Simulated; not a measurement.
# CaF2: rattled cells, part 3 of 4

Aim: for CaF2, see what random moves of the atoms cost.

DFT PBE, scalar-relativistic, plane waves, PAW. The steps go on from the part before.

## Step 11: Point rms move = 0.320 Å

input.yaml reads:

```yaml
crystal:
  lattice:
    - [5.2776438547, 0.0486370636, 0.0200288773]
    - [-0.0486370636, -5.5569412464, 0.0521198949]
    - [-0.0200288773, 0.0521198949, -5.4445834777]
  atoms:
    - { symbol: Ca, position: [0.0465942258, 0.4957577618, 0.5152453261] }
    - { symbol: Ca, position: [0.5111426153, -0.0262426711, 0.4723166364] }
    - { symbol: Ca, position: [0.5711093727, 0.4859109523, -0.0207528121] }
    - { symbol: Ca, position: [-0.0012423162, -0.0142008641, 0.0311521538] }
    - { symbol: F, position: [0.2714839534, 0.2474360525, 0.2027481412] }
    - { symbol: F, position: [0.7516612955, 0.7279660982, 0.2825045715] }
    - { symbol: F, position: [0.6944116669, 0.3093226208, 0.7800256165] }
    - { symbol: F, position: [0.2660999385, 0.7559349381, 0.7206706859] }
    - { symbol: F, position: [0.7890819435, 0.7727938418, 0.7335140792] }
    - { symbol: F, position: [0.1460711868, 0.2425479975, 0.7573743889] }
    - { symbol: F, position: [0.2368572546, 0.7841043807, 0.2463261213] }
    - { symbol: F, position: [0.7167288633, 0.2186688912, 0.2788750914] }
basis:
  ecutwfc: 420
kpoints:
  mp_grid: { grid: [4, 4, 4] }
hamiltonian:
  xc: pbe
scf:
  occupations: { method: gaussian, width: 0.05 }
output:
  forces: true
  stress: true
  eigenvalues: true
```

Command:

```console
$ dft run input.yaml --threads 2 --pin off --max-ram 5120MiB --backend cpu --events-out ev --progress --plain --runs-dir out
```

Output, shortened:

```text
Warning: RAYON_NUM_THREADS=2 ignored (pool sized by the plan → 2); use --threads N
[...]
Pseudopotentials: kind: paw
Pseudopotential: Ca, paw, valence charge 10, recommended cutoff 420 eV (normal), Ca.paw
Pseudopotential: F, paw, valence charge 7, recommended cutoff 420 eV (normal), F.paw
Functional definition: PBE
[...]
Crystal: 12 atoms, lattice volume = 159.647 Å³
[...]
  atom   5  F     -0.56174640    -0.64472247    -0.98195117
  atom   6  F      0.44564938     0.47994094     0.96363326
  atom   7  F      5.89293756     9.77716125    10.49780295
  atom   8  F      0.75342654     0.14386959    -1.06404916
[...]
--- Stress (GPa, compression-positive) ---
       16.712932       4.835905       4.688251
        4.835905      17.568660       8.324598
        4.688251       8.324598      20.620306
  P = ⅓ Tr σ = 18.3006 GPa (183.006 kbar)
--- Band table (eV; the first three rows and the last of 36) ---
[...]
```

Run time: 17 s. Hardware: 2 threads of Intel Xeon Platinum 8259CL at 2.50GHz (Skylake/Cascade Lake), shared host; peak memory 0.57 GiB.

## Step 12: rms move = 0.234 Å

input.yaml reads:

```yaml
crystal:
  lattice:
    - [5.3465679247, -0.0221308337, 0.0439434956]
    - [0.0221308337, -5.6318540331, -0.013791233]
    - [-0.0439434956, -0.013791233, -5.5399744977]
  atoms:
    - { symbol: Ca, position: [-0.0325558352, 0.52565247, 0.5066432327] }
    - { symbol: Ca, position: [0.5000056871, 0.0067318427, 0.4818015277] }
    - { symbol: Ca, position: [0.4859913444, 0.5037208425, -0.0109693729] }
    - { symbol: Ca, position: [-0.0262547403, 0.0020076781, 0.0394945801] }
    - { symbol: F, position: [0.2488922415, 0.2314917923, 0.2560097549] }
    - { symbol: F, position: [0.7305331884, 0.7421961455, 0.226033244] }
    - { symbol: F, position: [0.8181338002, 0.2046483722, 0.7333822406] }
    - { symbol: F, position: [0.2754555658, 0.7977570271, 0.7356093339] }
    - { symbol: F, position: [0.7672629931, 0.7189378182, 0.7489643241] }
    - { symbol: F, position: [0.2374638806, 0.2489286274, 0.74051744] }
    - { symbol: F, position: [0.2613714112, 0.7847132698, 0.2981795259] }
    - { symbol: F, position: [0.7337004632, 0.2332141142, 0.2443341691] }
basis:
  ecutwfc: 420
kpoints:
  mp_grid: { grid: [4, 4, 4] }
hamiltonian:
  xc: pbe
scf:
  occupations: { method: gaussian, width: 0.05 }
output:
  forces: true
  stress: true
  eigenvalues: true
  write_density: true
  write_potential: true
  elf: true
  volumetric_format: npy
```

Command:

```console
$ dft run input.yaml --threads 2 --pin off --max-ram 5120MiB --backend cpu --events-out ev --progress --plain --runs-dir out
```

Output, shortened:

```text
[...]
SCF converged after 7 iterations
Free energy (F): -13757.262029 eV
[...]
E sigma→0 (E₀):  -13757.262029 eV
Fermi energy:    7.015985 eV
[...]
--- Forces (eV/Å), atoms counted from 1 ---
  atom   1  Ca     1.79941925     1.43881861     0.55719312
  atom   2  Ca     0.47449971    -0.80951679    -1.65697707
  atom   3  Ca    -0.49929813     0.33184285     0.26376564
  atom   4  Ca     1.50549273     0.15288497     1.25935706
  atom   5  F     -0.40004922    -1.27260441     0.58264850
  atom   6  F      0.25647106     0.29222262    -0.44517712
  atom   7  F     -2.09792157    -0.51447333     0.14989094
  atom   8  F     -0.45494627     1.25713665    -1.47002303
[...]
--- Stress (GPa, compression-positive) ---
        8.108924      -0.144032       0.936942
       -0.144032       1.984833       0.733409
        0.936941       0.733409       4.127938
  P = ⅓ Tr σ = 4.7406 GPa (47.406 kbar)
--- Band table (eV; the first three rows and the last of 36) ---
[...]
```

It took 21 s on 2 threads of Intel Xeon Platinum 8259CL at 2.50GHz (Skylake/Cascade Lake), shared host; peak memory 0.57 GiB.

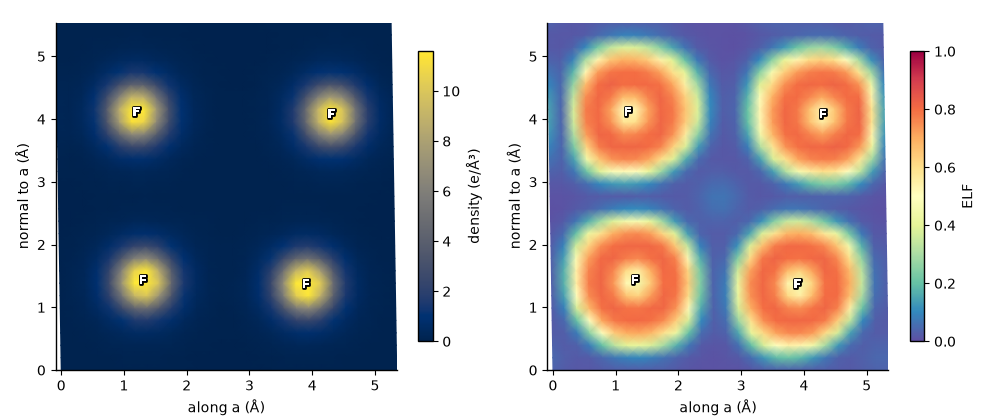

Density (left) and ELF (right) in a lattice plane of the grid's cell (edges 5.35 and 5.54 Å, at 0.231 of the third edge), which holds F. Only atoms in the plane are labelled; the density scale stops at 11.59 e/Å³. Both are smooth fields of the valence electrons: close to the nuclei they are not physical.

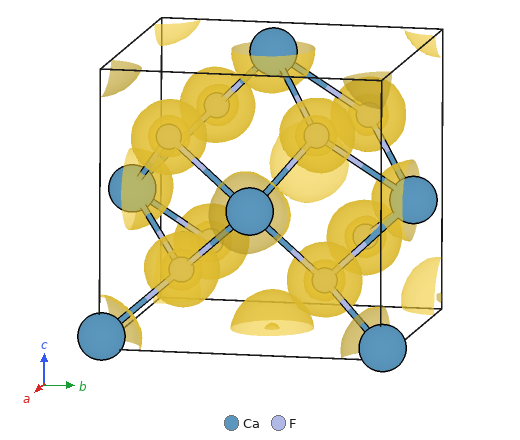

Surface of ELF = 0.77, drawn in one cell.

Maxima of ELF outside the ion cores: 0.83 in the shell around F, 0.6 Å from F.

## Step 13: At rms move = 0.177 Å

input.yaml reads:

```yaml
crystal:
  lattice:
    - [5.4663662727, 0.0238241128, -0.0061330376]
    - [-0.0238241128, -5.4527197837, -0.0311635113]
    - [0.0061330376, -0.0311635113, -5.4053379075]
  atoms:
    - { symbol: Ca, position: [-0.0080970108, 0.5117770016, 0.5043495008] }
    - { symbol: Ca, position: [0.4862811195, -0.0178458683, 0.5124662787] }
    - { symbol: Ca, position: [0.4565272795, 0.4897797787, 0.0126297653] }
    - { symbol: Ca, position: [-0.0069741843, 0.0010264217, 0.0206509284] }
    - { symbol: F, position: [0.2644168083, 0.2275325588, 0.2622867759] }
    - { symbol: F, position: [0.7692184892, 0.7766639559, 0.2308067136] }
    - { symbol: F, position: [0.7487567451, 0.2869367364, 0.7444075724] }
    - { symbol: F, position: [0.2633375042, 0.7193220539, 0.7684516312] }
    - { symbol: F, position: [0.7721560011, 0.7690017434, 0.7453753741] }
    - { symbol: F, position: [0.2245843288, 0.2540779088, 0.7279230897] }
    - { symbol: F, position: [0.2839399799, 0.7348424053, 0.2327482056] }
    - { symbol: F, position: [0.7458529395, 0.2468853038, 0.2379041644] }
basis:
  ecutwfc: 420
kpoints:
  mp_grid: { grid: [4, 4, 4] }
hamiltonian:
  xc: pbe
scf:
  occupations: { method: gaussian, width: 0.05 }
output:
  forces: true
  stress: true
  eigenvalues: true
```

Command:

```console
$ dft run input.yaml --threads 2 --pin off --max-ram 5120MiB --backend cpu --events-out ev --progress --plain --runs-dir out
```

Output, shortened:

```text
[...]
SCF converged after 7 iterations
Free energy (F): -13758.037608 eV
[...]
E sigma→0 (E₀):  -13758.037608 eV
Fermi energy:    7.262162 eV
[...]
--- Forces (eV/Å), atoms counted from 1 ---
  atom   1  Ca    -0.25544300     0.31308969     0.26092716
  atom   2  Ca     0.88575425    -0.61464781    -0.05621939
  atom   3  Ca     2.51722749     1.52558995     0.89217864
  atom   4  Ca     0.52660285    -0.86534165     1.30791471
  atom   5  F     -0.70534794    -0.07214067     0.29070814
  atom   6  F     -0.73656210     1.30176947    -1.16653616
  atom   7  F     -0.64133203     0.60626699    -0.12671489
  atom   8  F     -0.58471274    -1.19571275     1.09810577
[...]
--- Stress (GPa, compression-positive) ---
        5.197928       0.485232       1.321293
        0.485231       7.069287      -0.915881
        1.321294      -0.915881       7.608609
  P = ⅓ Tr σ = 6.6253 GPa (66.253 kbar)
--- Band table (eV; the first three rows and the last of 36) ---
[...]
```

Wall time 21 s (2 threads of Intel Xeon Platinum 8259CL at 2.50GHz (Skylake/Cascade Lake), shared host); peak memory 0.57 GiB.

## Step 14: Changing settings: occupations.method tetrahedron_uncorrected, width left out

input.yaml: that of step 13 with these lines changed.

```diff
@@ -25,6 +25,6 @@
 scf:
-  occupations: { method: gaussian, width: 0.05 }
+  occupations: { method: tetrahedron_uncorrected }
 output:
   forces: true
+  eigenvalues: true
   stress: true
-  eigenvalues: true
```

Command:

```console
$ dft run input.yaml --threads 2 --pin off --max-ram 5120MiB --backend cpu --events-out ev --progress --plain --runs-dir out
```

Output:

```text
Warning: RAYON_NUM_THREADS=2 ignored (pool sized by the plan → 2); use --threads N
band count auto-derived: 61 (N_el = 96.0; filled up to band 48; 60 by the electrons, moments and atoms)
[... 9 set-up lines as earlier in the session ...]
Crystal: 12 atoms, lattice volume = 161.106 Å³
Basis set: ecut = 420 eV, 3135 PW (Γ), exchange–correlation on 80×80×80 points (8 copies of the dense FFT grid, shifted against one another)
Bands: 61, of which v1, the nominal top of the filled ones, is band 48 counted from 1 (47 counted from 0)
[... 2 set-up lines as earlier in the session ...]
k-points: 36 of 64 (time reversal used)
[... 8 set-up lines as earlier in the session ...]
SCF iter   1: F=—  HF=-13758.035056 eV  |F-HF|=—  |Δ(HF+E_count)|=         —  Δρ=9.51e-4  dr2=8.08e-4  ethr=1.77e-3  ⟨swp⟩=8.6  Hψ=10621  notcnv=0  defer=21
preconditioner: auto → Resta (q_TF=auto, 2.503 Å⁻¹)  ε∞=3.3  [insulator: Δε(μ)=6.836 eV  Ē_g=18.259 eV  n_scr=32 (ndim 8)  ℏωp=27.4 eV  f_vac=0.115  ε∞_Penn≈3.3]
SCF iter   2: F=—  HF=-13758.037109 eV  |F-HF|=—  |Δ(HF+E_count)|=   2.05e-3  Δρ=5.34e-4  dr2=2.24e-4  ethr=8.41e-7  ⟨swp⟩=4.0  Hψ=5100  notcnv=0  defer=324
SCF iter   3: F=—  HF=-13758.037331 eV  |F-HF|=—  |Δ(HF+E_count)|=   2.22e-4  Δρ=2.46e-4  dr2=4.67e-5  ethr=2.33e-7  ⟨swp⟩=2.8  Hψ=3650  notcnv=0  defer=324
SCF iter   4: F=—  HF=-13758.037605 eV  |F-HF|=—  |Δ(HF+E_count)|=   2.73e-4  Δρ=6.33e-5  dr2=5.00e-6  ethr=4.86e-8  ⟨swp⟩=4.0  Hψ=3878  notcnv=0  defer=324
SCF iter   5: F=—  HF=-13758.037607 eV  |F-HF|=—  |Δ(HF+E_count)|=   2.51e-6  Δρ=1.97e-5  dr2=5.18e-7  ethr=5.21e-9  ⟨swp⟩=3.4  Hψ=3758  notcnv=0  defer=324
SCF iter   6: F=—  HF=-13758.037608 eV  |F-HF|=—  |Δ(HF+E_count)|=   5.84e-7  Δρ=1.49e-5  dr2=2.18e-7  ethr=1.04e-10  ⟨swp⟩=8.4  Hψ=9567  notcnv=0
SCF iter   7: F=-13758.037608 eV  HF=-13758.037608 eV  |F-HF|=5.92e-9  |Δ(HF+E_count)|=   2.45e-9  Δρ=2.27e-6  dr2=7.81e-9  ethr=1.04e-10  ⟨swp⟩=4.0  Hψ=6516  notcnv=0
SCF 1 converged in 7 iterations: F = -13758.037608 eV  dr2 = 7.81e-9
SCF converged after 7 iterations
Free energy (F): -13758.037608 eV
Harris-Foulkes:  -13758.037608 eV  (|F-HF|=5.92e-9)
Internal energy: -13758.037608 eV  (E = F + TS)
E sigma→0 (E₀):  -13758.037608 eV
Fermi energy:    3.844034 eV
--- Per-component energies (eV) ---
  E_band       = -734.047591
  E_kinetic    = 2782.525953
  E_local      = -7196.455839  (includes V_loc(G=0)·N_el)
  E_nonlocal   = 841.723185
  E_hartree    = 2571.498002
  E_xc         = -1197.537784
  E_vxc        = -1516.329307  (∫ρ·V_xc dr)
  E_paw        = -5039.289898  (= ΣΔE_a)
  E_vpaw       = -788.527742  (= ΣTr[D̂ρ^β])
  E_aug_tail   = 0.016623  (compensation charges beyond the density's cutoff)
  E_ewald      = -6520.517849
  E_smearing   = -0.000000  (= −TS)
  E_closure    = -0.000000  (closes the sum)
  Σ components = -13758.037608   (vs F -13758.037608, Δ=0.00e0)
--- Forces (eV/Å), atoms counted from 1 ---
  atom   1  Ca    -0.25544303     0.31309026     0.26092535
  atom   2  Ca     0.88575148    -0.61464682    -0.05621754
  atom   3  Ca     2.51722461     1.52558556     0.89217889
  atom   4  Ca     0.52660641    -0.86533969     1.30791199
  atom   5  F     -0.70534772    -0.07213997     0.29070811
  atom   6  F     -0.73656309     1.30176830    -1.16653701
  atom   7  F     -0.64133249     0.60626760    -0.12671475
  atom   8  F     -0.58471288    -1.19571190     1.09810650
  atom   9  F     -0.30491014    -0.25382705     0.21985609
  atom  10  F      0.45952240     0.73529100    -0.69805861
  atom  11  F     -1.26430306    -0.99177923    -1.60227610
  atom  12  F      0.10352897    -0.48854242    -0.41988268
  max |Σ_I F_I| component: 2.15e-5 eV/Å
--- Stress (GPa, compression-positive) ---
        5.197931       0.485234       1.321291
        0.485234       7.069289      -0.915880
        1.321291      -0.915880       7.608610
  P = ⅓ Tr σ = 6.6253 GPa (66.253 kbar)
--- Band table (eV; the first three rows and the last of 36) ---
  k-point 0: bands = ["-32.7355", "-32.5089", "-32.3385", "-32.1728", "-17.3795", "-17.1057", "-17.0149", "-16.5341", "-16.1997", "-16.1045", "-15.9671", "-15.4873", "-13.7483", "-13.7263", "-13.6866", "-13.5018", "-13.4790", "-13.4187", "-13.3108", "-13.2528", "-13.2057", "-12.6584", "-12.6011", "-12.5470", "0.5151", "0.6009", "0.7061", "1.0884", "1.1280", "1.2418", "1.6709", "1.7588", "1.8157", "1.8812", "1.9510", "2.0181", "2.4663", "2.6668", "2.7563", "2.9588", "3.0078", "3.1485", "3.2191", "3.3558", "3.4205", "3.5360", "3.7280", "3.8440", "10.6803", "11.4931", "11.6751", "11.7529", "12.7712", "12.8203", "12.9103", "13.0565", "13.0774", "13.5381", "13.6358", "13.6801", "14.0728"]
  k-point 1: bands = ["-32.7351", "-32.5082", "-32.3392", "-32.1732", "-17.3501", "-17.0771", "-16.9298", "-16.5825", "-16.2786", "-16.2033", "-15.9328", "-15.5543", "-13.7450", "-13.7095", "-13.6678", "-13.4535", "-13.4102", "-13.3425", "-13.2777", "-13.2213", "-13.1713", "-12.7384", "-12.6763", "-12.6150", "0.6707", "0.7610", "0.9025", "1.1523", "1.1798", "1.3871", "1.5853", "1.6685", "1.7605", "1.8590", "1.9286", "2.2102", "2.3469", "2.5829", "2.7482", "2.8753", "2.9476", "3.0511", "3.1056", "3.2466", "3.4072", "3.4379", "3.6137", "3.7407", "11.1985", "11.5994", "11.7177", "11.9752", "12.7941", "12.8739", "13.0153", "13.1309", "13.3195", "13.3914", "13.5357", "13.5875", "13.8026"]
  k-point 2: bands = ["-32.7347", "-32.5075", "-32.3399", "-32.1736", "-17.3203", "-17.0303", "-16.8102", "-16.6429", "-16.4219", "-16.2774", "-15.8795", "-15.6349", "-13.7439", "-13.7000", "-13.6572", "-13.4177", "-13.3784", "-13.2470", "-13.1942", "-13.1502", "-13.0829", "-12.8542", "-12.7919", "-12.7099", "0.8688", "0.9889", "1.1114", "1.2241", "1.3346", "1.4332", "1.5299", "1.6288", "1.7039", "1.7875", "1.9820", "2.1185", "2.4304", "2.5003", "2.6553", "2.6744", "2.8648", "2.8892", "3.0567", "3.0978", "3.2750", "3.4514", "3.5450", "3.7179", "11.7043", "11.7870", "12.1411", "12.2343", "12.9631", "12.9772", "12.9892", "13.1782", "13.2120", "13.2978", "13.4030", "13.4644", "13.5573"]
  k-point 35: bands = ["-32.7340", "-32.5080", "-32.3387", "-32.1746", "-17.2989", "-17.0273", "-16.8167", "-16.7815", "-16.2331", "-16.1586", "-15.9502", "-15.7744", "-13.7054", "-13.6896", "-13.6525", "-13.4808", "-13.4332", "-13.3679", "-13.3076", "-13.2237", "-12.9077", "-12.7673", "-12.7394", "-12.6368", "1.3050", "1.3607", "1.4561", "1.5882", "1.6858", "1.7061", "1.8176", "1.8742", "1.9418", "1.9784", "2.0583", "2.1248", "2.2737", "2.3775", "2.4394", "2.5033", "2.6052", "2.6689", "2.6811", "2.7515", "2.8094", "2.9251", "3.0175", "3.0542", "12.3333", "12.5398", "12.6755", "12.7679", "12.9518", "13.0086", "13.0442", "13.0656", "13.0937", "13.2091", "13.3271", "13.3677", "14.0285"]
```

Wall time 19 s (2 threads of Intel Xeon Platinum 8259CL at 2.50GHz (Skylake/Cascade Lake), shared host); peak memory 0.59 GiB.

```
    run     ending       energy change  pressure (GPa)  gap (eV)  force (eV/Å)  cycles  time
step 13  converged                   0             6.6      6.84          3.08       7  21 s
variant  converged  0.0 meV/atom (σ→0)             6.6      6.84          3.08       7  19 s
```

The changed input (smearing) leaves the energy the same to the digits printed.

## Step 15: At rms move = 0.336 Å

input.yaml reads:

```yaml
crystal:
  lattice:
    - [5.3846758883, 0.1180550853, 0.0650238862]
    - [-0.1180550853, -5.5303410875, -0.0885852634]
    - [-0.0650238862, -0.0885852634, -5.1235382786]
  atoms:
    - { symbol: Ca, position: [0.0066961918, 0.4774298256, 0.4891600052] }
    - { symbol: Ca, position: [0.5489597618, 0.0915985704, 0.4672075435] }
    - { symbol: Ca, position: [0.5087720677, 0.4730365306, 0.0165717582] }
    - { symbol: Ca, position: [-0.0457732295, -0.0145682752, -0.0550512502] }
    - { symbol: F, position: [0.2882637866, 0.1921539285, 0.2448257049] }
    - { symbol: F, position: [0.6572271013, 0.6927700713, 0.2485369979] }
    - { symbol: F, position: [0.7653258565, 0.2621125631, 0.75725226] }
    - { symbol: F, position: [0.2713436959, 0.7823336835, 0.7487294937] }
    - { symbol: F, position: [0.7364348876, 0.734635589, 0.7884351688] }
    - { symbol: F, position: [0.2259683314, 0.2670547057, 0.7551019096] }
    - { symbol: F, position: [0.3039530263, 0.7709495882, 0.2659724617] }
    - { symbol: F, position: [0.7328285227, 0.2704932193, 0.2732579467] }
basis:
  ecutwfc: 420
kpoints:
  mp_grid: { grid: [4, 4, 4] }
hamiltonian:
  xc: pbe
scf:
  occupations: { method: gaussian, width: 0.05 }
output:
  forces: true
  stress: true
  eigenvalues: true
```

Command:

```console
$ dft run input.yaml --threads 2 --pin off --max-ram 5120MiB --backend cpu --events-out ev --progress --plain --runs-dir out
```

Output, shortened:

```text
[...]
SCF converged after 8 iterations
Free energy (F): -13750.410383 eV
[...]
E sigma→0 (E₀):  -13750.410383 eV
Fermi energy:    8.524940 eV
[...]
--- Forces (eV/Å), atoms counted from 1 ---
  atom   1  Ca     1.81128537    -3.14930868     0.00059668
  atom   2  Ca    -6.50375326    11.01133676    -8.73454717
  atom   3  Ca    -3.49995641    -0.29710078     3.65551008
[...]
  atom   5  F     -4.13253311    -2.55257694     1.96030325
  atom   6  F      6.20149145    -2.68885703    -3.17721250
  atom   7  F     -0.49299461    -0.97616763    -0.64269710
  atom   8  F     -1.14513072     0.30133448    -0.26618198
[...]
--- Stress (GPa, compression-positive) ---
       29.432479      -6.900179      -3.362917
       -6.900179      22.185541      -6.678657
       -3.362917      -6.678657      32.510888
  P = ⅓ Tr σ = 28.0430 GPa (280.430 kbar)
--- Band table (eV; the first three rows and the last of 36) ---
[...]
```

Run time: 17 s. Hardware: 2 threads of Intel Xeon Platinum 8259CL at 2.50GHz (Skylake/Cascade Lake), shared host; peak memory 0.56 GiB.

(Part 3 of 4 ends here.)
